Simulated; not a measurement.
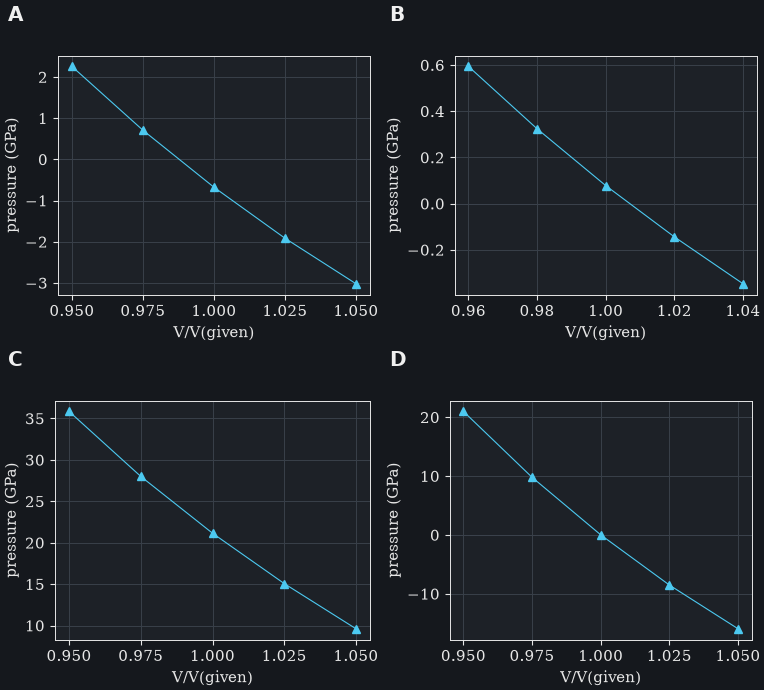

Each panel shows the pressure against V/V(given) for one of these solids: HfPt, Pm-3m (No. 221), 16.8 Å³/atom; RbH, Fm-3m (No. 225), 27.5 Å³/atom; Re, P6_3/mmc (No. 194), 15.0 Å³/atom; Sc, P6_3/mmc (No. 194), 25.0 Å³/atom.

Calculation: periodic Kohn-Sham DFT of a crystal at fixed atoms, scaled to the stated factor times the given cell; pressure positive in compression. Level: PBE.

Match the panels to the solids.

A is Sc (pressure from −3.021 GPa to 2.255 GPa); B is RbH (pressure from −0.347 GPa to 0.594 GPa); C is HfPt (pressure from 9.6 GPa to 35.8 GPa); D is Re (pressure from −15.9 GPa to 21.0 GPa).

For HfPt, limits of the calculation: no spin-orbit coupling on heavy atoms; the volumes run don't bracket the minimum of the energy, so any equilibrium value is extrapolated.

For Re, limits of the calculation: field gradient without spin-orbit coupling on heavy atoms; no gap: field gradients move with the k mesh; no spin-orbit coupling on heavy atoms; the atomic fractions, and in a volume scan the shape, are frozen while scaling, which makes layered, chain and framework solids too stiff.

For Sc, limits of the calculation: no gap: field gradients move with the k mesh; the atomic fractions, and in a volume scan the shape, are frozen while scaling, which makes layered, chain and framework solids too stiff.

Cost: 20 timed runs behind this (inputs of 2 atoms) took 1.4 to 21 s of wall time each (median 3.4 s), on one thread of various Arm Neoverse and Intel Xeon processors (where recorded). Launch command of the longest: `dft run input.yaml --threads 1 --pin off --max-ram 2048MiB --backend cpu --events-out ev --progress --plain --runs-dir out`. Some hosts were shared, and the program was a development build.
